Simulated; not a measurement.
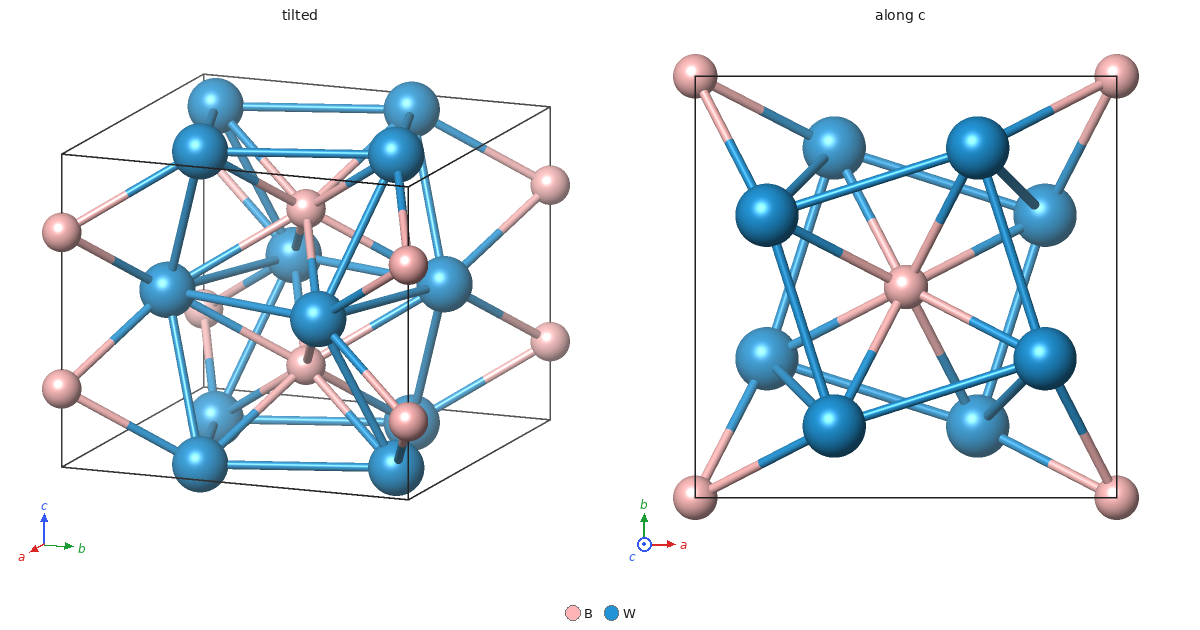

The image is a ball-and-stick drawing of a crystal, viewed slightly off an axis and along the c axis. Atoms at the boundary of the conventional unit cell (the box) are drawn once for each face, edge or corner they touch. Cell: a = 5.58 Å, b = 5.58 Å, c = 4.79 Å, α = 90.00°, β = 90.00°, γ = 90.00°.

The model was built from a structure as deposited in the Crystallography Open Database. Earlier steps of the study may have refined or changed the cell and positions. It went into a calculation with the program.

**Summary of the structure:**

The structure is one of BW2. It belongs to space group I4/mcm (No. 140) and has a body-centred tetragonal lattice. Counting shared atoms by their share gives 4 B, 8 W, or 12 atoms. The coordination, counted out to bonding distance, is B 8 and W 11. Some metal-metal contacts may not be counted.

All computed values are from the program, DFT PBE, scalar-relativistic, plane waves, PAW. Settings: a basis cut at 420 eV, k-points about 0.17 Å⁻¹ apart, Gaussian smearing of 0.1 eV, no spin polarisation.

**Metal or not?**

No gap: in this calculation bands cross the Fermi level.

**What charge does Bader's analysis assign to each element?**

B -0.98 e; W +0.49 e.

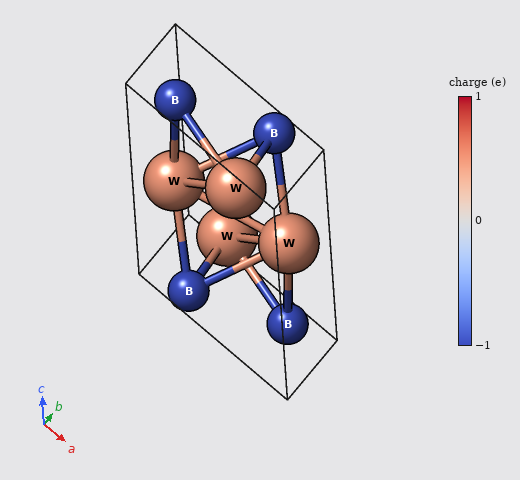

The atoms coloured by those charges. The run's cell of 6 atoms is drawn, so axes and origin can differ from the first picture.

**Is the structure in equilibrium?**

Yes. All forces vanish to within 0.01 eV/Å. The pressure is 0.0 GPa, close to zero.

The PBE single point behind this (6 atoms in its input) needed 4.9 min (wall time) on one thread of Intel Xeon at 2.5 GHz (Skylake/Cascade Lake), with a peak memory of 0.62 GiB. Command: `dft run input.yaml --threads 1 --pin off --max-ram 2560MiB --backend cpu --events-out ev --progress --plain --runs-dir out`. The host was shared with other jobs. The program was a development build.
